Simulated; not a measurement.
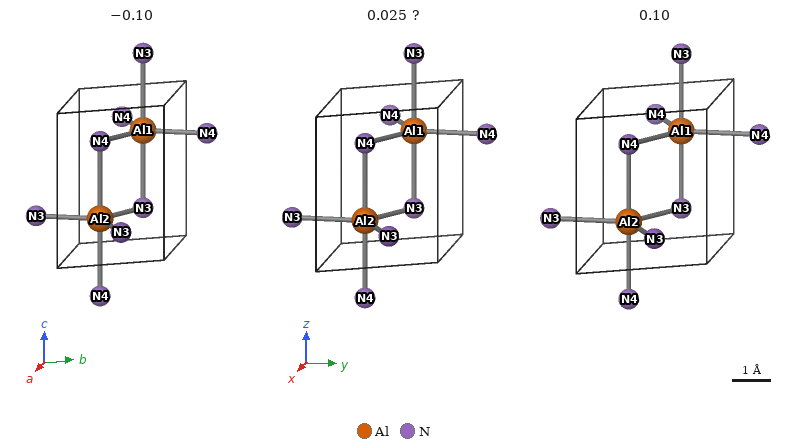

Energy scan for a crystal of AlN (P6_3/mmc), in which the cell is strained equally along x and y, with the atoms kept at their fractional coordinates. x, y and z are the Cartesian axes of the input. The picture is a ball-and-stick view of the cell of the calculation, seen slightly off an axis.

These are results of DFT PBE, scalar-relativistic, plane waves, PAW, not measurements. (plane-wave cutoff 420 eV; k-point mesh 9 × 9 × 6; occupations gaussian; smearing width 0.05 eV; no spin polarisation). Energies (free energies at the smearing named) are counted from the cell as listed in its source, which wasn't relaxed.

| strain | energy change (meV/atom) |
| --- | --- |
| −0.1000 | 474 |
| −0.0750 | 245 |
| −0.0500 | 100 |
| −0.0250 | 24 |
| 0.0000 | 0 |
| 0.0250 | ? |
| 0.0500 | 68 |
| 0.0750 | 141 |
| 0.0875 | 185 |
| 0.1000 | 233 |

Q: One row is withheld. What is its energy?

A: A straight line between the two neighbours gives 34 meV/atom. A cubic through the four nearest rows (−0.0250, 0.0000, 0.0500, 0.0750) gives, with Lagrange weights, (−0.1667)(24) + (0.6667)(0) + (0.6667)(68) + (−0.1667)(141) = 18 meV/atom. The calculation gives 18 meV/atom, so the cubic is right to the digits shown and the straight line 16 meV/atom too high, as the curve bends upwards here.

The whole profile:

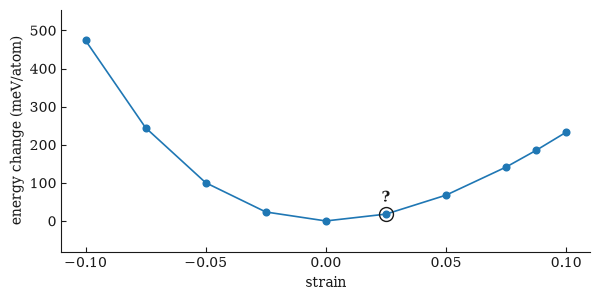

Cost: 10 of the runs behind this (PBE single point; inputs of 4 atoms) took 1 to 1.5 s of wall time each (median 1.3 s), on one thread (processor not recorded). The program was a development build.
